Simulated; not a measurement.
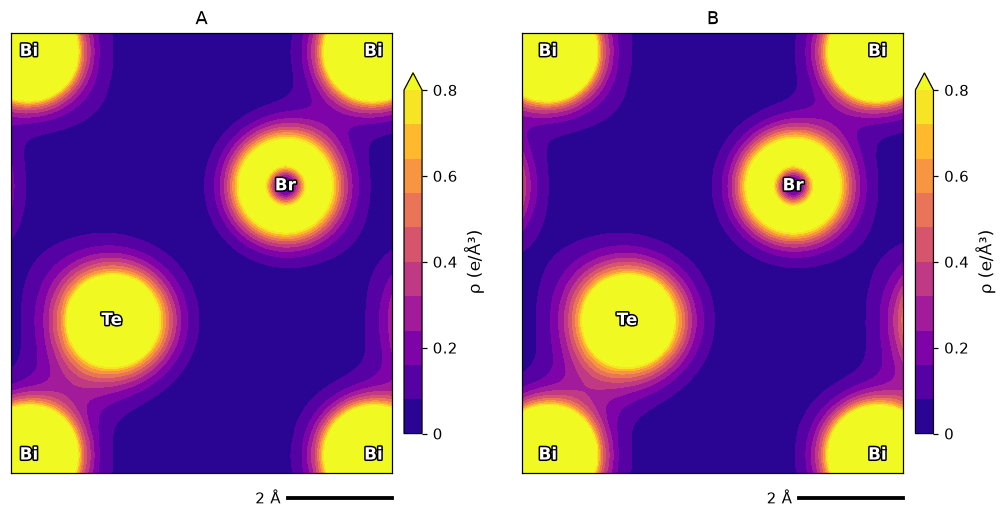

BiTeBr. The valence pseudo-density of two cells that differ in size and shape, on the (110) plane of each (indices in the axes of the calculation cell), at one length scale and on one colour scale: A has 38.7 Å³ an atom and B 37.0.

Theory: DFT PBE, scalar-relativistic, plane waves, PAW.

Question: What changes from the larger cell to the smaller?

Answer: From the larger cell to the smaller, the shortest Bi–Br contact goes from 3.10 to 3.06 Å, and the density at its midpoint from 0.2 to 0.21 e/Å³; Bi–Te goes from 3.05 to 3.01 Å; the pressure goes from 0.3 to 1.9 GPa; the Kohn–Sham gap goes from 1.0 eV to 0.89 eV.

Timing: two timed runs behind this (PBE single point; inputs of 3 atoms) took 35 s of wall time each, on one thread of Arm Neoverse N1. The hosts were shared, so the times are rough. The program was a development build.
